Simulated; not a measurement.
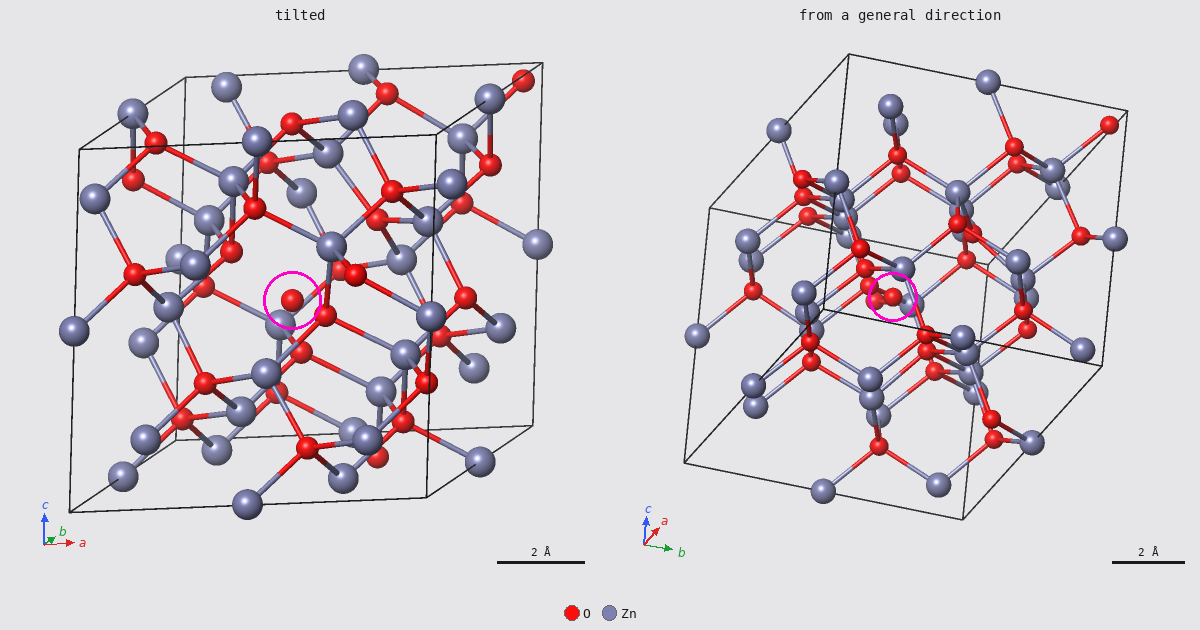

View slightly off an axis and from a general direction, drawn as a ball-and-stick model. The frame is the supercell; atoms at its boundary are shown with their periodic copies. The host is ZnO, in a cell of 48 sites, and the cell carries a charge of +2. A ring marks the defect's site.

Q: Where does the cell differ from the host, and how?

A: Oxygen on a zinc site (an antisite). It has no bonds drawn to it.

The atoms were relaxed in the host's cell with the program, DFT PBE, scalar-relativistic, plane waves, PAW.

Time and hardware: the PBE relaxation behind this (48 atoms in its input) took 64 s (wall time) on 4 threads (processor not recorded). The program was a development build.
